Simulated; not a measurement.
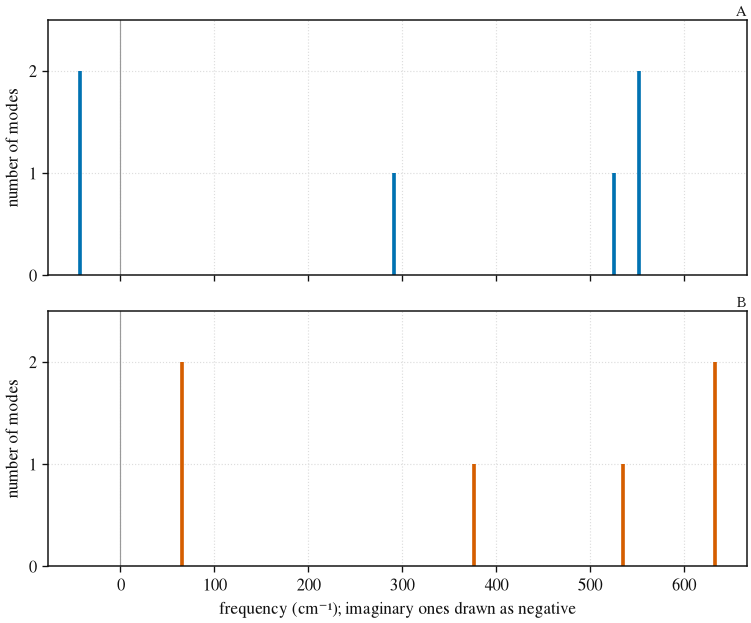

The figure compares two calculations of the zone-centre optical phonon frequencies (the three acoustic modes are left out). The first is for AgB₂, space group P6/mmm (No. 191).

The given structure:
```
Ag B
1.0
     2.95049    0.00000    0.00000
    -1.47525    2.55520    0.00000
     0.00000    0.00000    3.78914
Ag B
1 2
Cartesian
  0.0000 0.0000 0.0000
  0.0000 1.7035 1.8946
  1.4752 0.8517 1.8946
```

Computed with an electronic-structure code: harmonic phonon frequencies at the zone centre with atoms at rest in the given cell, without the long-range term of polar modes, the three translations left out, imaginary frequencies are negative; plane waves with PAW datasets, Γ-centred k mesh. Level: PBEsol, no spin polarisation.

wave cutoff 420 eV; k mesh 18×18×10; occupations Fermi–Dirac; smearing width 0.15 eV; pressure 15 GPa; phonon method linear response.

In the second, the cell is expanded by 10.4 % in volume, to 10.51 Å³/atom, with its shape relaxed.

> Which of A and B is the second calculation, and what did the change do?

A. The highest mode falls from 633.3 to 552.1 cm⁻¹ (−13 %) and the lowest optical mode goes from 66.0 to 43.4i cm⁻¹. The shift of the highest mode amounts to a Grüneisen parameter of 1.39. The change makes the structure dynamically unstable.

For both, limits of the calculation: metal sensitive to the k mesh.

Of two timed runs behind this (PBEsol phonon), the shorter took 2.1 min of wall time and the longer 2.4 min, on one thread of Arm Neoverse V1. Launch command: `dft run input.yaml --threads 1 --pin off --max-ram 3072MiB --backend cpu --events-out ev --progress --plain --runs-dir out`. The hosts were shared, so the times are rough. The program was a development build.
